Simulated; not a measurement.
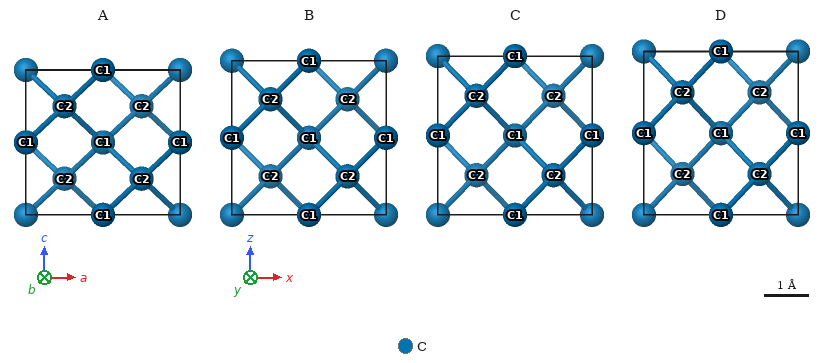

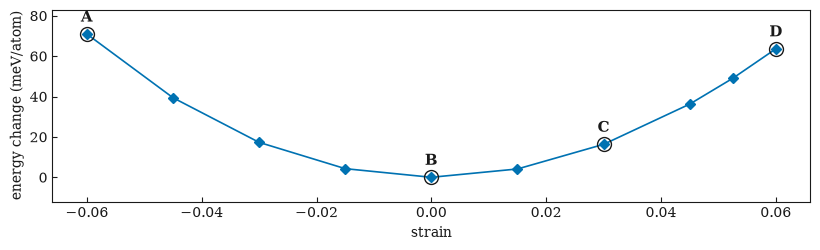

A scan of a crystal of C (Fd-3m): the cell is strained along z alone, with the atoms kept at their fractional coordinates. x, y and z are the Cartesian axes of the input. The lettered frames are marked on the plot. Style: ball-and-stick. Shown: the conventional cell (4 times the calculation's cell), along the b axis. Lengths and directions refer to the drawn axes.

Theory: DFT PBE, scalar-relativistic, plane waves, PAW. Set-up: plane-wave cutoff 420 eV; k-point mesh 12 × 12 × 12; occupations gaussian; smearing width 0.05 eV; no spin polarisation. Energies (free energies at the smearing named) are counted from the relaxed crystal.

### Read off the main features of the energy profile.

Of the computed points the lowest is at the strain 0.00, 0.0 meV/atom. The curvature at zero strain, (1/V) d²E/dε², is about 1100 GPa; it is C₃₃ with clamped ions. The distortion takes the space group from Fd-3m to I4_1/amd. At the strain −0.06 the cell of the drawing goes c 3.571 → 3.357 Å.

Run times: 10 of the runs behind this (PBE single point; inputs of 2 atoms) took 0.51 to 1 s of wall time each (median 0.96 s), on one thread of Arm Neoverse V2. Launch command: `dft run input.yaml --threads 1 --pin off --max-ram 2560MiB --backend cpu --events-out ev --progress --plain --runs-dir out`. The hosts were shared, and the program was a development build.
